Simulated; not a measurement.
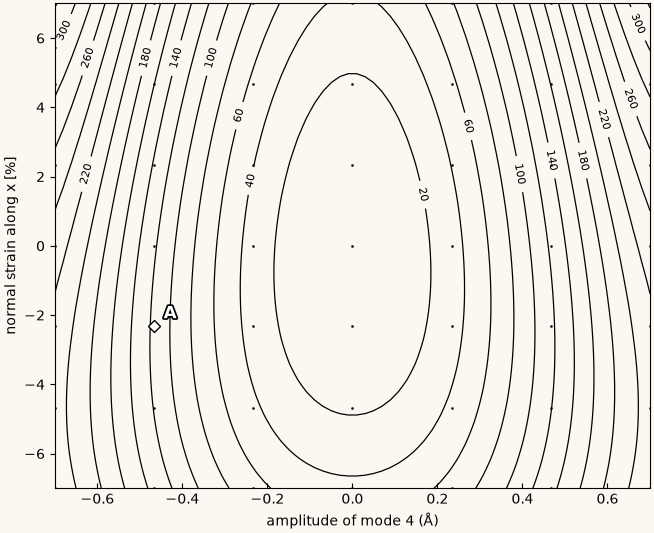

Sr (P6_3/mmc, No. 194; 2 atoms in the cell). The energy is mapped over a normal mode and a strain (zone-centre modes of the 2-atom cell of this scan) (x along [1 0 0], y along [1 2 0], z along [0 0 1] of the conventional cell). First axis: amplitude of mode 4 (42 cm⁻¹), largest displacement in the unstrained cell. Second axis: normal strain along x. Nothing is relaxed (the pattern is fixed in fractional coordinates). The scan uses a 7 × 7 grid; 28 points were computed and 21 follow by symmetry. Points are written as (first, second). Energies are in meV per cell, from the lowest grid point. Computed with an electronic-structure code, DFT LDA, scalar-relativistic, plane waves, PAW. Settings: cutoff 420 eV, k-mesh 12×12×8 in the order of the run's cell vectors, gaussian smearing 0.15 eV, no spin polarisation.

In the figure: contour lines labelled in meV, dots at the grid points, the point A. Between grid points the surface is interpolated.

### Is A at rest? If not, where is it pushed?

A, at (−0.467 Å, −2.33 %), is not a stationary point. The computed force is 430 meV for each Å towards larger values of the first coordinate and 0.98 meV for each 1 % towards smaller values of normal strain along x.

The run behind this (2 atoms in its input) needed 8.7 min (wall time) on one thread of Arm Neoverse V2. Command: `dft run input.yaml --threads 1 --pin off --max-ram 2048MiB --backend cpu --events-out ev --progress --plain --runs-dir out`. The host was shared, so the time is rough. The program was a development build.
